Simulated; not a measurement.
## Electronic structure of AgCl in real space

```yaml
crystal:
  lattice:
    - [0.00000, 0.00000, 5.35462]
    - [-5.42584, 0.00000, 0.00000]
    - [0.00000, -5.42584, 0.00000]
  atoms:
    - { symbol: Ag, position: [0.00000, 0.50000, 0.99073] }
    - { symbol: Ag, position: [0.00000, 0.00000, 0.49073] }
    - { symbol: Ag, position: [0.50000, 0.00000, 0.99073] }
    - { symbol: Ag, position: [0.50000, 0.50000, 0.49073] }
    - { symbol: Cl, position: [0.00000, 0.50000, 0.52820] }
    - { symbol: Cl, position: [0.00000, 0.00000, 0.02820] }
    - { symbol: Cl, position: [0.50000, 0.00000, 0.52820] }
    - { symbol: Cl, position: [0.50000, 0.50000, 0.02820] }
```

Space group Fmm2; changed on purpose from its base cell (mode 5 frozen in at -0.151 Å, equal normal strain along x and y +0.0133); not relaxed (largest force 0.3 eV/Å).

The calculation used DFT LDA, scalar-relativistic, plane waves, PAW.

Core electrons are frozen (PAW), and the valence fields are smoothed inside the atomic spheres.

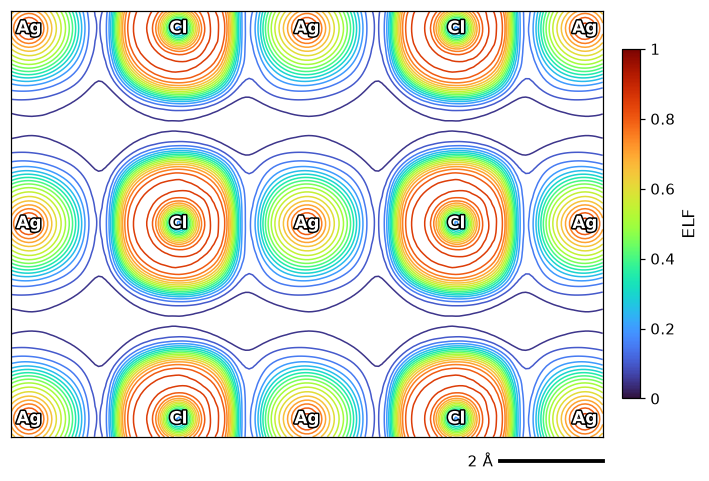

Figure 1. Electron localisation function on the (110) plane of the conventional cell.

Interpret the plot.

- Atoms in the plane: Ag and Cl.
- Ag–Cl (2.51 Å): the ELF peaks at about 0.85 in the valence shell of Cl, 0.7 Å from its nucleus, and drops to about 0.15 between the two atoms: no shared electron pair shows on this line.
- The features right at Ag lie inside the PAW spheres, where the map follows smoothed inner orbitals and isn't to be read closely.

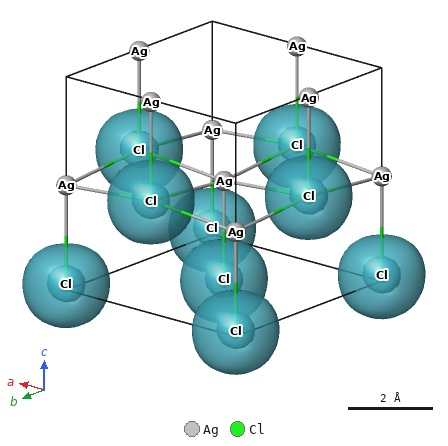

Figure 2. Isosurface of the electron localisation function at 0.75 (cyan), seen at an oblique angle. Core shells and regions of very low density are left out. Sticks mark near contacts.

What do the ELF domains correspond to?

The ELF exceeds this value in four regions wrapped around Cl (the valence shell of each), counted in one cell of 8 atoms. Any copies at cell faces, edges or corners count once. Along the contacts the grid gives the following. Ag–Cl (2.69 Å): the ELF peaks at about 0.85 in the valence shell of Cl, 0.7 Å from its nucleus, and drops to about 0.10 between the two atoms; no shared electron pair shows on this line.

Does the calculation give a band gap?

It is gapped, with a Kohn–Sham gap of 0.65 eV on the k-point mesh (the band edges may lie off the mesh, which would make the gap smaller).

Cost: the LDA single point behind this (2 atoms in its input) took 26 s of wall time on one thread of Arm Neoverse N1, with a peak memory of 0.38 GiB. Command: `dft run input.yaml --threads 1 --pin off --max-ram 2048MiB --backend cpu --events-out ev --progress --plain --runs-dir out`. The host was shared, so the time is rough. The program was a development build.
